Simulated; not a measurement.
## SiO₂: one change and its effect

System: SiO₂ (9 atoms in the cell).
Method of the first run: DFT PBEsol, scalar-relativistic, plane waves, PAW, no spin polarisation.

The structure derives from an entry of the Crystallography Open Database. Text and figures count atoms from 1; the logs count them from 0 in places.

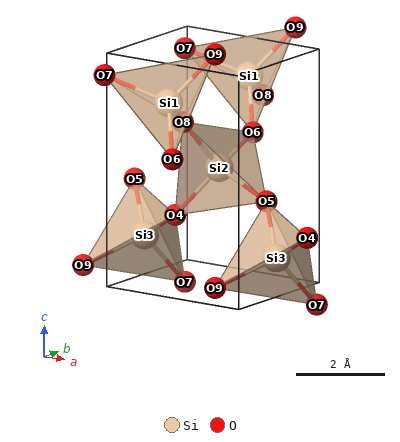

**Figure 1.** The input geometry (polyhedral view of the reduced cell, seen slightly off an axis; polyhedra are completed across the faces of the cell; atoms are numbered from 1 in the order of the input).

### The input, the first run
```yaml
crystal:
  lattice:
    - [4.2573816869, -2.4585013378, 0.0]
    - [4.2573816869, 2.4585013378, 0.0]
    - [0.0, 0.0, 5.407]
  atoms:
    - { symbol: Si, position: [0.4701, 0.0, 0.1667] }
    - { symbol: Si, position: [0.52995, 0.47005, 0.5] }
    - { symbol: Si, position: [0.0, 0.5299, 0.8333] }
    - { symbol: O, position: [0.2671, 0.5861, 0.7147] }
    - { symbol: O, position: [0.8536, 0.4137, 0.6193] }
    - { symbol: O, position: [0.5863, 0.1464, 0.3807] }
    - { symbol: O, position: [0.146, 0.2679, 0.0493] }
    - { symbol: O, position: [0.4139, 0.7329, 0.2853] }
    - { symbol: O, position: [0.7321, 0.854, 0.9507] }
basis:
  ecutwfc: 420
kpoints:
  mp_grid: { grid: [6, 6, 4] }
hamiltonian:
  xc: pbesol
scf:
  occupations: { method: gaussian, width: 0.02 }
output:
  forces: true
  stress: true
  eigenvalues: true
```

Launched with:
```bash
dft run input.yaml --threads 2 --pin off --max-ram 5120MiB --backend cpu --events-out ev --progress --plain --runs-dir out
```

Hardware: 2 threads of Intel Xeon @ 2.50GHz (Skylake/Cascade Lake), 189 GiB of memory available, shared host.

### Output, shortened to warnings, some set-up lines, iterations and results (the first run)
```
Basis set: ecut = 420 eV, 2209 PW (Γ), exchange–correlation on 72×72×80 points (8 copies of the dense FFT grid, shifted against one another)
Symmetry: 2 space group operations
k-points: 47 of 144 (time reversal used)
Initial density: superposition of atomic densities (neutral atoms: chi_scale 0, normalization atom), corrected by the library's trained network
[...]
SCF iter   1: F=—  HF=-5239.844005 eV  |F-HF|=—  |Δ(HF+E_count)|=         —  Δρ=1.20e-2  dr2=1.24e-1  ethr=1.77e-3  ⟨swp⟩=7.2  Hψ=8226  notcnv=0  defer=9
SCF iter   2: F=—  HF=-5239.809013 eV  |F-HF|=—  |Δ(HF+E_count)|=   3.50e-2  Δρ=1.55e-3  dr2=1.07e-3  ethr=2.58e-4  ⟨swp⟩=2.2  Hψ=3000  notcnv=0  defer=125
SCF iter   3: F=—  HF=-5239.809471 eV  |F-HF|=—  |Δ(HF+E_count)|=   4.58e-4  Δρ=7.82e-4  dr2=4.25e-4  ethr=2.22e-6  ⟨swp⟩=2.4  Hψ=2600  notcnv=0  defer=78
SCF iter   4: F=—  HF=-5239.809692 eV  |F-HF|=—  |Δ(HF+E_count)|=   2.21e-4  Δρ=3.11e-4  dr2=7.57e-5  ethr=8.85e-7  ⟨swp⟩=1.0  Hψ=1437  notcnv=0  defer=78
SCF iter   5: F=—  HF=-5239.809732 eV  |F-HF|=—  |Δ(HF+E_count)|=   3.96e-5  Δρ=5.91e-5  dr2=3.77e-6  ethr=1.58e-7  ⟨swp⟩=2.9  Hψ=2467  notcnv=0  defer=78
SCF iter   6: F=—  HF=-5239.809736 eV  |F-HF|=—  |Δ(HF+E_count)|=   3.99e-6  Δρ=1.30e-5  dr2=1.66e-7  ethr=7.86e-9  ⟨swp⟩=2.0  Hψ=2136  notcnv=0  defer=78
SCF iter   7: F=-5239.809736 eV  HF=-5239.809736 eV  |F-HF|=1.86e-9  |Δ(HF+E_count)|=   9.08e-8  Δρ=4.58e-6  dr2=1.74e-8  ethr=2.08e-10  ⟨swp⟩=10.6  Hψ=7325  notcnv=0
SCF 1 converged in 7 iterations: F = -5239.809736 eV  dr2 = 1.74e-8
SCF converged after 7 iterations
Free energy (F): -5239.809736 eV
Harris-Foulkes:  -5239.809736 eV  (|F-HF|=1.86e-9)
Internal energy: -5239.809736 eV  (E = F + TS)
E sigma→0 (E₀):  -5239.809736 eV
Fermi energy:    5.380551 eV
--- Per-component energies (eV) ---
  E_band       = -209.699492
  E_kinetic    = 1206.413348
  E_local      = -2950.480105  (includes V_loc(G=0)·N_el)
  E_nonlocal   = 364.173536
  E_hartree    = 1053.835165
  E_xc         = -605.574725
  E_vxc        = -707.171934  (∫ρ·V_xc dr)
  E_paw        = -2418.379552  (= ΣΔE_a)
  E_vpaw       = -230.320995  (= ΣTr[D̂ρ^β])
  E_aug_tail   = 0.015620  (compensation charges beyond the density's cutoff)
  E_ewald      = -1890.119432
  E_core_change = 0.306409  (= ΣΔE_core)
  E_smearing   = -0.000000  (= −TS)
  E_closure    = 0.000000  (closes the sum)
  Σ components = -5239.809736   (vs F -5239.809736, Δ=0.00e0)
--- Forces (eV/Å), atoms counted from 1 ---
  atom   1  Si     0.11587992    -0.08616522    -0.13946019
  atom   2  Si     0.00000000     0.08134378    -0.00000000
  atom   3  Si    -0.11587992    -0.08616522     0.13946019
  atom   4  O      0.32579620     0.02409131    -0.00222333
  atom   5  O     -0.03687080    -0.25252195    -0.14252134
  atom   6  O      0.03687080    -0.25252195     0.14252134
  atom   7  O     -0.17190843     0.27391253    -0.05124857
  atom   8  O     -0.32579620     0.02409131     0.00222333
  atom   9  O      0.17190843     0.27391253     0.05124857
  max |Σ_I F_I| component: 2.29e-5 eV/Å
--- Stress (GPa, compression-positive) ---
        4.432980       0.000000       0.225037
        0.000000       4.007473      -0.000000
        0.225047      -0.000000       3.728199
  P = ⅓ Tr σ = 4.0562 GPa (40.562 kbar)
```

For the second run the input was changed thus:
```diff
-  xc: pbesol
+  xc: lda
```

Predict how the results change.

The total energies belong to different methods, so their difference says nothing on which is more stable or more accurate. The gap on the mesh goes from 5.87 to 5.74 eV. The pressure goes from 4.06 to −0.57 GPa. The largest force goes from 0.327 to 0.232 eV/Å. The functional changes from PBEsol to LDA. Along LDA, PBEsol, PBE and RPBE the binding weakens and the preferred volume grows, so the same cell is under more pressure with the later ones. The SCF takes 6 iterations against 7.

### Output, shortened to warnings, some set-up lines, iterations and results (the second run)
```
Basis set: ecut = 420 eV, 2209 PW (Γ)
Symmetry: 2 space group operations
k-points: 47 of 144 (time reversal used)
Initial density: superposition of atomic densities (neutral atoms: chi_scale 0, normalization atom), corrected by the library's trained network
[...]
SCF iter   1: F=—  HF=-5168.206058 eV  |F-HF|=—  |Δ(HF+E_count)|=         —  Δρ=1.38e-2  dr2=1.93e-1  ethr=1.77e-3  ⟨swp⟩=7.2  Hψ=8232  notcnv=0  defer=7
SCF iter   2: F=—  HF=-5168.151232 eV  |F-HF|=—  |Δ(HF+E_count)|=   5.48e-2  Δρ=3.59e-3  dr2=5.59e-3  ethr=4.02e-4  ⟨swp⟩=2.2  Hψ=3007  notcnv=0  defer=132
SCF iter   3: F=—  HF=-5168.149856 eV  |F-HF|=—  |Δ(HF+E_count)|=   1.38e-3  Δρ=1.72e-3  dr2=2.04e-3  ethr=1.16e-5  ⟨swp⟩=2.0  Hψ=2345  notcnv=0  defer=85
SCF iter   4: F=—  HF=-5168.149314 eV  |F-HF|=—  |Δ(HF+E_count)|=   5.42e-4  Δρ=1.52e-4  dr2=3.24e-5  ethr=4.25e-6  ⟨swp⟩=2.0  Hψ=2265  notcnv=0  defer=85
SCF iter   5: F=—  HF=-5168.149326 eV  |F-HF|=—  |Δ(HF+E_count)|=   1.19e-5  Δρ=2.94e-5  dr2=7.92e-7  ethr=6.75e-8  ⟨swp⟩=3.0  Hψ=2788  notcnv=0  defer=85
SCF iter   6: F=-5168.149327 eV  HF=-5168.149327 eV  |F-HF|=1.44e-8  |Δ(HF+E_count)|=   3.20e-7  Δρ=9.85e-6  dr2=8.12e-8  ethr=2.08e-10  ⟨swp⟩=10.7  Hψ=7615  notcnv=0
SCF 1 converged in 6 iterations: F = -5168.149327 eV  dr2 = 8.12e-8
SCF converged after 6 iterations
Free energy (F): -5168.149327 eV
Harris-Foulkes:  -5168.149327 eV  (|F-HF|=1.44e-8)
Internal energy: -5168.149327 eV  (E = F + TS)
E sigma→0 (E₀):  -5168.149327 eV
Fermi energy:    5.067017 eV
--- Per-component energies (eV) ---
  E_band       = -219.696666
  E_kinetic    = 1201.939499
  E_local      = -2956.925858  (includes V_loc(G=0)·N_el)
  E_nonlocal   = 376.691170
  E_hartree    = 1051.151295
  E_xc         = -602.531619
  E_vxc        = -705.132921  (∫ρ·V_xc dr)
  E_paw        = -2349.204851  (= ΣΔE_a)
  E_vpaw       = -238.587885  (= ΣTr[D̂ρ^β])
  E_aug_tail   = 0.015947  (compensation charges beyond the density's cutoff)
  E_ewald      = -1890.119432
  E_core_change = 0.834521  (= ΣΔE_core)
  E_smearing   = -0.000000  (= −TS)
  E_closure    = 0.000000  (closes the sum)
  Σ components = -5168.149327   (vs F -5168.149327, Δ=0.00e0)
--- Forces (eV/Å), atoms counted from 1 ---
  atom   1  Si     0.09374480    -0.07061180    -0.13528534
  atom   2  Si     0.00000000     0.05714797    -0.00000000
  atom   3  Si    -0.09374480    -0.07061180     0.13528534
  atom   4  O      0.14471402    -0.08091064    -0.10955155
  atom   5  O     -0.03140691    -0.04448469    -0.03234793
  atom   6  O      0.03140691    -0.04448469     0.03234793
  atom   7  O      0.00869757     0.16744950    -0.15979704
  atom   8  O     -0.14471402    -0.08091064     0.10955155
  atom   9  O     -0.00869757     0.16744950     0.15979704
  max |Σ_I F_I| component: 3.27e-5 eV/Å
--- Stress (GPa, compression-positive) ---
       -0.193246       0.000000       0.221589
        0.000000      -0.609784       0.000000
        0.221589       0.000000      -0.919361
  P = ⅓ Tr σ = -0.5741 GPa (-5.741 kbar)
```

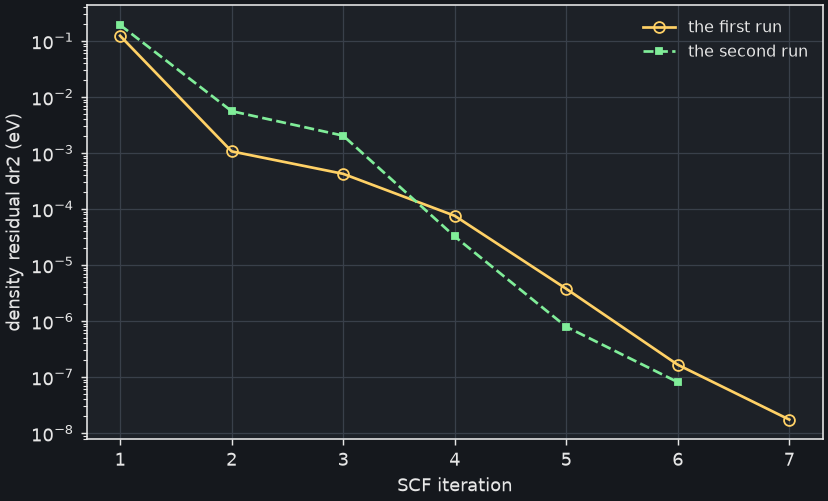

**Figure 2.** Convergence of the two runs: density residual dr2 against the SCF iteration. The first run takes 7 iterations in all, and the second run takes 6.

### The two runs side by side

| quantity | the first run | the second run |
| --- | --- | --- |
| outcome | converged | converged |
| free energy per atom (eV) | −582.2011 | −574.2388 |
| gap on the mesh (eV) | 5.87 | 5.74 |
| pressure (GPa) | 4.06 | −0.57 |
| largest force (eV/Å) | 0.327 | 0.232 |
| SCF iterations | 7 | 6 |
| irreducible k-points | 47 | 47 |
| plane waves at Γ | 2209 | 2209 |
| wall time (shared host) | 13 s | 13 s |
